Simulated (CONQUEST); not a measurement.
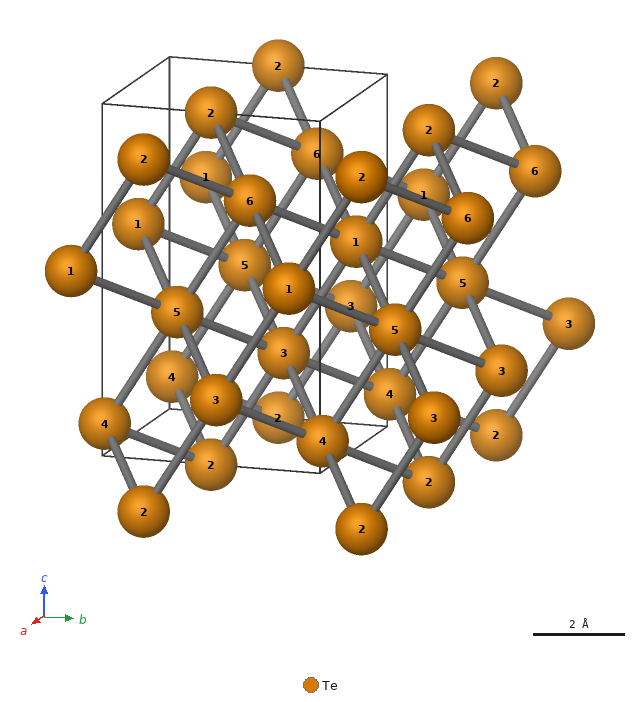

The structure (ball-and-stick view of the cell of the calculation, repeated 2 × 2 × 1, seen slightly off an axis; atoms are numbered from 1 in the order of the input). Near neighbours in the crystal (not all of them lie inside the picture): Te has 6 Te at 3.15 Å.

# Te: single-point calculation at one volume of an equation of state

The run: single-point calculation at one volume of an equation of state of Te (R-3m, 6 atoms in the cell). Method and program: Kohn-Sham DFT of a periodic cell, PBE, PseudoDojo NC PBE, no spin polarisation (CONQUEST 1.3).

The structure derives from a Materials Project entry. It belongs to a series of runs on one base structure; here: volume scaled by 1.0.

### Log
```
Simulation cell dimensions:     8.7151 a0 x     9.5863 a0 x    15.0949 a0

      Atomic coordinates (a0)
         Atom         X         Y         Z  Species
            1    0.0000    1.5977   10.0633        1
            2    0.0000    4.7932    0.0000        1
            3    0.0000    7.9886    5.0316        1
            4    4.3575    1.5977    2.5158        1
            5    4.3575    4.7932    7.5475        1
            6    4.3575    7.9886   12.5791        1

         Monkhorst-Pack mesh:   6 x   5 x   4 gamma-centred
        This calculation includes non-local pseudopotentials,
         with a maximum core radius of      6.95226475

    Job title: Te
    Job to be run: static calculation

    Ground state search:
      Support functions represented with PAO basis
      1:1 PAO to SF mapping
      Non-spin-polarised electrons
      Solving for the K matrix using diagonalisation
      Using Fermi-Dirac smearing

    Integration grid size:     48 x   48 x   80

    Integration grid spacing:  0.182 a0 x 0.200 a0 x 0.189 a0

    Number of species:  1
    --------------------------------------------------------
    |   #  mass (au)  Charge (e)  SF Rad (a0)  NSF  Label  |
    --------------------------------------------------------
    |   1    127.600      16.000        7.190   18  Te     |
    --------------------------------------------------------
          SCF tolerance:                 0.00000100
          SCF iterations:               100

    The functional used will be GGA PBE96

           radial cut-off to be used is taken to be max PAO cut-off radius for this species:    6.952265

           greatest ang. mom. for making density from PAOs:  2
    Minimum blocs/proc is     2880. Maximum blocs/proc is     2880
    set_atom_dens: In set_atomic_density, electrons :      96.000000000000
 matrix_size & matrix_size_padH =          108         108

    Screened ion int: energy:    -468.949952808116 Ha

    new_SC_potl: Starting.  Tolerance:  0.10000E-05

    PulayMixSC: Starting Pulay mixing, A_up =  0.500 A_dn =  0.500
    PulayMixSC: Spin non-polarised calculation.
          Harris-Foulkes Energy            :      -629.070665588835254 Ha
          GroundState Energy (E-(1/2)TS)   :      -629.071321488256103 Ha
          Free Energy (E-TS)               :      -629.071977387676952 Ha
          DFT Total Energy                 :      -629.064645782472098 Ha
          Total number of electrons        :        95.999999999997740
    PulayMixSC: Pulay iteration     1 residual:              0.40542E-03
          Harris-Foulkes Energy            :      -629.066736965453174 Ha
          GroundState Energy (E-(1/2)TS)   :      -629.067387417848181 Ha
          Free Energy (E-TS)               :      -629.068037870243188 Ha
          DFT Total Energy                 :      -629.066142193249107 Ha
          Total number of electrons        :        96.000057783510812
    PulayMixSC: Pulay iteration     2 residual:              0.14801E-03
          Harris-Foulkes Energy            :      -629.066319712704626 Ha
          GroundState Energy (E-(1/2)TS)   :      -629.066966666692906 Ha
          Free Energy (E-TS)               :      -629.067613620681072 Ha
          DFT Total Energy                 :      -629.066322126771183 Ha
          Total number of electrons        :        96.000101933747047
    PulayMixSC: Pulay iteration     3 residual:              0.21792E-04
          Harris-Foulkes Energy            :      -629.066322804950005 Ha
          GroundState Energy (E-(1/2)TS)   :      -629.066969570672654 Ha
          Free Energy (E-TS)               :      -629.067616336395304 Ha
          DFT Total Energy                 :      -629.066322794704774 Ha
          Total number of electrons        :        96.000115424726630
    PulayMixSC: Pulay iteration     4 residual:              0.79792E-06
    PulayMixSC: Reached SCF tolerance of  0.79792E-06 after      4 iterations
      | Number of electrons      =        96.000115
      |* band energy as 2Tr[K.H] =      -104.267695435162466 Ha
      |  screened ion-ion energy =      -468.949952808116223 Ha
      |  Ha correction           =         1.604029222885858 Ha
      |  XC correction           =       -57.452702770821325 Ha
      | GS Energy as E-(1/2)TS   =      -629.066969570672654 Ha
      | Free Energy as E-TS      =      -629.067616336395304 Ha
      |* Harris-Foulkes energy   =      -629.066322804950005 Ha
      |* DFT total energy        =      -629.066322794704774 Ha
      |  estimated accuracy      =        -0.000000010245230 Ha

    force: Forces on atoms (Ha/a0)
    force:  Atom   X              Y              Z
    force:     1  -0.0000000036   0.0000848438   0.0000280096
    force:     2  -0.0000000000  -0.0000000000   0.0000000000
    force:     3  -0.0000000054  -0.0000848427  -0.0000280096
    force:     4  -0.0000000006   0.0000848442   0.0000280096
    force:     5  -0.0000000000  -0.0000000000   0.0000000000
    force:     6  -0.0000000005  -0.0000848444  -0.0000280096

    force: Maximum force :        0.00008484(Ha/a0) on atom         6 in y direction
    force: Force Residual:        0.00007295 Ha/a0
    force: Total stress:         -3.48444435     0.00000001     0.00000003 GPa
                            -0.00000027    -3.24117851    -0.16451962
                            -0.00000002    -0.16451962    -4.12481726
    force: Average pressure:      3.61681338 GPa

    force: Finished force
    get_E_and_F: Change in energy during last step of electronic optimisation: -0.30922E-05

    BIBLIOGRAPHY: Please consider citing the following references in the conquest.bib file

    CONQUEST:         Bowler2002pt, Miyazaki2004, Nakata2020
    Basis:            Bowler2019
    DM:               Bowler:2006xr
    Pseudopotentials: Hamann2013, Bowler2019
    XC functional:    Perdew1996
```

This output came from the following input.

### Input
```
IO.Title Te
IO.Coordinates coords.dat
IO.FractionalAtomicCoords T
IO.Iprint 2
IO.Iprint_init 1
General.NumberOfSpecies 1
General.PseudopotentialType hamann
AtomMove.TypeOfRun static
AtomMove.FullStress T
Grid.PointsAlongX 48
Grid.PointsAlongY 48
Grid.PointsAlongZ 80
DM.SolutionMethod diagon
Diag.MPMesh T
Diag.GammaCentred T
Diag.MPMeshX 6
Diag.MPMeshY 5
Diag.MPMeshZ 4
Diag.kT 0.00183747
minE.SCTolerance 1e-6
SC.MaxIters 100
IO.AtomChargeOutput T
%block ChemicalSpeciesLabel
1 127.600 Te
%endblock
```

Launched with:
```bash
Conquest
```

### Summary

```tsv
quantity	value
outcome	converged
space group (tolerance 0.01 Å)	R-3m (166)
electrons treated	96
free energy	−17117.8019 eV
Fermi energy	−3.915 eV
gap on the k-point mesh	none (metallic)
pressure	3.62 GPa
largest force (length of the vector)	0.005 eV/Å
hardware	1 thread of Intel Xeon (Granite Rapids), 192 GiB of memory available, shared host
wall time	38 s
peak memory	0.96 GiB
```
